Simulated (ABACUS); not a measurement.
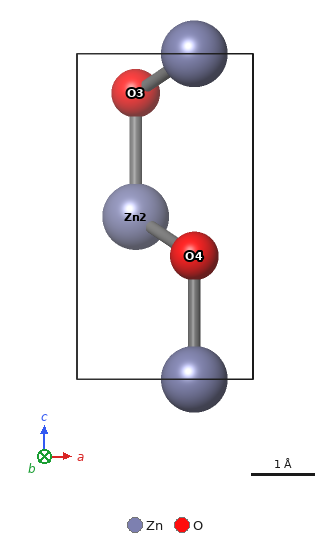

**Figure 1.** The structure as given in the input (ball-and-stick view of the cell of the calculation, along the b axis; atoms are numbered from 1 in the order of the input).

**ZnO: single-point calculation at one volume of an equation of state (part 1 of 2)**

- system: ZnO (P6₃mc, 4 atoms in the cell)
- method: Kohn-Sham DFT of a periodic cell, SCAN, SG15 ONCV 1.2 PBE, no spin polarisation (ABACUS 3.10.1)

The structure derives from an entry of the Crystallography Open Database. It belongs to a series of runs on one base structure; here: volume scaled by 1.02.

**What the program printed**
```
ABACUS v3.10.1

               Atomic-orbital Based Ab-initio Computation at UStc

 ------------------------------------------------------------------------------------

 READING GENERAL INFORMATION
                           global_out_dir = OUT.ZnO/
                           global_in_card = INPUT
                               pseudo_dir = ./
                              orbital_dir =
                                    DSIZE = 4
                                    GSIZE = 1

 READING UNITCELL INFORMATION
                                    ntype = 2
                  lattice constant (Bohr) = 1.88973
              lattice constant (Angstrom) = 1

 READING ATOM TYPE 1
                               atom label = Zn
                      L=0, number of zeta = 1
                      L=1, number of zeta = 1
                      L=2, number of zeta = 1
             number of atom for this type = 2

 READING ATOM TYPE 2
                               atom label = O
                      L=0, number of zeta = 1
                      L=1, number of zeta = 1
                      L=2, number of zeta = 1
             number of atom for this type = 2

                        TOTAL ATOM NUMBER = 4
CARTESIAN COORDINATES ( UNIT =       1.889726124600 Bohr ).
    atom                   x                   y                   z     mag                  vx                  vy                  vz
tauc_Zn1            1.6354136118        0.9442064888        0.0000000000  0.0000        0.0000000000        0.0000000000        0.0000000000
tauc_Zn2           -0.0000000002        1.8884129778        2.6200924494  0.0000        0.0000000000        0.0000000000        0.0000000000
tauc_O1           -0.0000000002        1.8884129778        4.6061749279  0.0000        0.0000000000        0.0000000000        0.0000000000
tauc_O2            1.6354136118        0.9442064888        1.9860824785  0.0000        0.0000000000        0.0000000000        0.0000000000

                          Volume (Bohr^3) = 327.634
                             Volume (A^3) = 48.5503

 Lattice vectors: (Cartesian coordinate: in unit of a_0)
             +3.27083                  +0                  +0
             -1.63541            +2.83262                  +0
                   +0                  +0            +5.24018
 Reciprocal vectors: (Cartesian coordinate: in unit of 2 pi/a_0)
            +0.305733           +0.176515                  -0
                   -0            +0.35303                  -0
                   +0                  -0           +0.190833
 The esolver type has been set to : ksdft_pw

                PAO radial cut off (Bohr) = 10

 Read in pseudopotential file is Zn_ONCV_PBE-1.2.upf
                     pseudopotential type = NC
          exchange-correlation functional = PBE
                 nonlocal core correction = 0
                        valence electrons = 20
                                     lmax = 2
                           number of zeta = 0
                     number of projectors = 6
                           L of projector = 0
                           L of projector = 0
                           L of projector = 1
                           L of projector = 1
                           L of projector = 2
                           L of projector = 2
 XC functional updated to : scan
          exchange-correlation functional = SCAN
                PAO radial cut off (Bohr) = 10

 Read in pseudopotential file is O_ONCV_PBE-1.2.upf
                     pseudopotential type = NC
          exchange-correlation functional = PBE
                 nonlocal core correction = 0
                        valence electrons = 6
                                     lmax = 1
                           number of zeta = 0
                     number of projectors = 4
                           L of projector = 0
                           L of projector = 0
                           L of projector = 1
                           L of projector = 1
 XC functional updated to : scan
          exchange-correlation functional = SCAN
     initial pseudo atomic orbital number = 0

 SETUP THE ELECTRONS NUMBER
            electron number of element Zn = 20
      total electron number of element Zn = 40
             electron number of element O = 6
       total electron number of element O = 12
            AUTOSET number of electrons:  = 52
                           occupied bands = 26
                                   NBANDS = 32
                                   NLOCAL = 36

%%%%%%%%%%%%%%%%%%%%%%%%%%%%%%%%%%%%%%%%%%%%%%%%%%%%%%%%%%%%%%%%%%%%%%%%%%%%%%%%%%%%%%%%%%%%%%%%%%%%%%%%%%
 Warning: the number of valence electrons in pseudopotential > 12 for Zn: [Ar] 3d10 4s2
 Pseudopotentials with additional electrons can yield (more) accurate outcomes, but may be less efficient.
 If you're confident that your chosen pseudopotential is appropriate, you can safely ignore this warning.
%%%%%%%%%%%%%%%%%%%%%%%%%%%%%%%%%%%%%%%%%%%%%%%%%%%%%%%%%%%%%%%%%%%%%%%%%%%%%%%%%%%%%%%%%%%%%%%%%%%%%%%%%%

 SETUP THE PLANE WAVE BASIS
 energy cutoff for charge/potential (unit:Ry) = 388
            fft grid for charge/potential = [ 40, 40, 64 ]
                        fft grid division = [ 1, 1, 1 ]
        big fft grid for charge/potential = [ 40, 40, 64 ]
                                     nbxx = 102400
                                     nrxx = 102400

 SETUP PLANE WAVES FOR CHARGE/POTENTIAL
                    number of plane waves = 42321
                         number of sticks = 1027

 PARALLEL PW FOR CHARGE/POTENTIAL
     PROC   COLUMNS(POT)             PW
        1           1027          42321
 --------------- sum -------------------
        1           1027          42321
                            number of |g| = 1969
                                  max |g| = 35.0928
                                  min |g| = 0

----------- Double Check Mixing Parameters Begin ------------
mixing_type: broyden
mixing_beta: 0.7
mixing_gg0: 1
mixing_gg0_min: 0.1
mixing_ndim: 8
----------- Double Check Mixing Parameters End ------------

 LATTICE VECTORS: (CARTESIAN COORDINATE: IN UNIT OF A0)
             +3.27083                  +0                  +0
             -1.63541            +2.83262                  +0
                   +0                  +0            +5.24018
                       right hand lattice = 1
                                   NORM_A = 3.27083
                                   NORM_B = 3.27083
                                   NORM_C = 5.24018
                           ALPHA (DEGREE) = 90
                           BETA  (DEGREE) = 90
                           GAMMA (DEGREE) = 120

 The lattice vectors have been changed (STRU_SIMPLE.cif)

(for optimal symmetric configuration:)
                             BRAVAIS TYPE = 4
                     BRAVAIS LATTICE NAME = 04. Hexagonal cell
                                    ibrav = 4
                                    IBRAV = 4
                                  BRAVAIS = HEXAGONAL CELL
                       LATTICE CONSTANT A = 3.27083
                                C/A RATIO = 1.6021
Original cell was already a primitive cell.
                        ROTATION MATRICES = 24
              PURE POINT GROUP OPERATIONS = 6
                   SPACE GROUP OPERATIONS = 12
                                       C2 = 0
                                       C3 = 2
                                       C4 = 0
                                       C6 = 0
                                       S1 = 3
                                       S3 = 0
                                       S4 = 0
                                       S6 = 0
                              POINT GROUP = C_3v
                                       C2 = 1
                                       C3 = 2
                                       C4 = 0
                                       C6 = 2
                                       S1 = 6
                                       S3 = 0
                                       S4 = 0
                                       S6 = 0
               POINT GROUP IN SPACE GROUP = C_6v

 SETUP K-POINTS
                                    nspin = 1
                   Input type of k points = Monkhorst-Pack(Gamma)
                                   nkstot = 108
                       right hand lattice = 1
(for reciprocal lattice: )
                             BRAVAIS TYPE = 4
                     BRAVAIS LATTICE NAME = 04. Hexagonal cell
                                    ibrav = 4
                       right hand lattice = 1
(for k-lattice: )
                             BRAVAIS TYPE = 4
                     BRAVAIS LATTICE NAME = 04. Hexagonal cell
                                    ibrav = 4
                       right hand lattice = 1
                        ROTATION MATRICES = 24
                               nkstot_ibz = 14
K-POINTS REDUCTION ACCORDING TO SYMMETRY
     IBZ    DIRECT_X    DIRECT_Y    DIRECT_Z  WEIGHT  ibz2bz
       1  0.00000000  0.00000000  0.00000000  0.0093       0
       2 -0.16666667  0.16666667  0.00000000  0.0556       1
       3 -0.33333333  0.33333333  0.00000000  0.0556       2
       4  0.50000000  0.50000000  0.00000000  0.0278       3
       5 -0.16666667  0.33333333  0.00000000  0.0556       7
       6  0.50000000  0.33333333  0.00000000  0.1111       8
       7  0.33333333  0.33333333  0.00000000  0.0185      14
       8  0.00000000  0.00000000  0.33333333  0.0185      36
       9 -0.16666667  0.16666667  0.33333333  0.1111      37
      10 -0.33333333  0.33333333  0.33333333  0.1111      38
      11  0.50000000  0.50000000  0.33333333  0.0556      39
      12 -0.16666667  0.33333333  0.33333333  0.1111      43
      13  0.50000000  0.33333333  0.33333333  0.2222      44
      14  0.33333333  0.33333333  0.33333333  0.0370      50

                               nkstot now = 14
[... K-POINTS DIRECT COORDINATES: 14 rows ...]

           k-point number in this process = 4
       minimum distributed K point number = 3
[... stars of the k points ...]

[... K-POINTS CARTESIAN COORDINATES: 4 rows ...]

[... K-POINTS DIRECT COORDINATES: 4 rows ...]

 SETUP PLANE WAVES FOR WAVE FUNCTIONS
     energy cutoff for wavefunc (unit:Ry) = 97
              fft grid for wave functions = [ 40, 40, 64 ]
                    number of plane waves = 7115
                         number of sticks = 313

 PARALLEL PW FOR WAVE FUNCTIONS
     PROC   COLUMNS(POT)             PW
        1            313           7115
 --------------- sum -------------------
        1            313           7115

 SETUP NONLOCAL PSEUDOPOTENTIALS IN PLANE WAVE BASIS
 Zn non-local projectors:
 projector 1 L=0
 projector 2 L=0
 projector 3 L=1
 projector 4 L=1
 projector 5 L=2
 projector 6 L=2
 O non-local projectors:
 projector 1 L=0
 projector 2 L=0
 projector 3 L=1
 projector 4 L=1
      TOTAL NUMBER OF NONLOCAL PROJECTORS = 52

 Init Non-Local PseudoPotential table :
 Init Non-Local-Pseudopotential done.

                                     npwx = 5323

 -------------------------------------------
 SELF-CONSISTENT
 -------------------------------------------
                                 init_chg = atomic

 PW ALGORITHM --------------- ION=   1  ELEC=   1--------------------------------

 Density error is 0.730789644007
                          Error Threshold = 0.01
----------------------------------------------------------
     Energy           Rydberg                 eV
----------------------------------------------------------
 E_KohnSham     -864.1425364583      -11757.2623800063
 E_Harris       -868.4026868335      -11815.2246994449
 E_Fermi        0.6393843785         8.6992707599
----------------------------------------------------------

 PW ALGORITHM --------------- ION=   1  ELEC=   2--------------------------------

 Density error is 0.452164411882
                          Error Threshold = 0.00140536470001
----------------------------------------------------------
     Energy           Rydberg                 eV
----------------------------------------------------------
 E_KohnSham     -864.4775935416      -11761.8210654943
 E_Harris       -856.0554960698      -11647.2325507659
 E_Fermi        0.7645006261         10.4015646398
----------------------------------------------------------

 PW ALGORITHM --------------- ION=   1  ELEC=   3--------------------------------

 Density error is 0.0144992303467
                          Error Threshold = 0.000869546945928
```

Hardware: the SCAN equation of state behind this (4 atoms in its input) took 4 MPI ranks of AMD EPYC 7R13 (Zen 3). Launch command: `OMP_NUM_THREADS=1 mpirun -np 4 abacus > log`.
